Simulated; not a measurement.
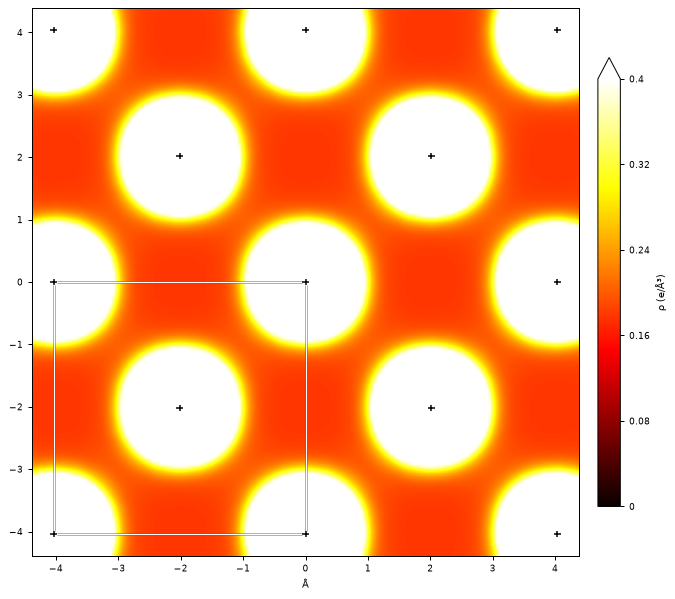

The valence charge density (pseudo) on a plane through atoms (crosses mark nuclei in the plane).

The calculation used DFT PBE+D3(BJ), scalar-relativistic, plane waves, PAW.

Candidates:
A. Ti16CO2 (slab), a = 5.71 Å, b = 5.71 Å, c = 24.13 Å, α = 90.00°, β = 90.00°, γ = 90.00°. Relaxed with some atoms held in place (force components of up to 0.6 eV/Å remain on those); computed without spin polarisation.
B. Ti, a = 4.04 Å, b = 4.04 Å, c = 4.04 Å, α = 90.00°, β = 90.00°, γ = 90.00°. Space group Fm-3m; computed without spin polarisation.

Q: Which system is this?

A: Candidate B: Ti on the (001) plane of the conventional cell, which holds Ti. Ti–Ti (2.86 Å): ρ at the midpoint is about 0.2 e/Å³.

Run times: of two timed runs behind this, the shorter took 2.9 s of wall time and the longer 10 min, on 4 threads of Intel Xeon 6975P-C (Granite Rapids) or Intel Xeon at 2.7 GHz. The hosts were shared, and the program was a development build.
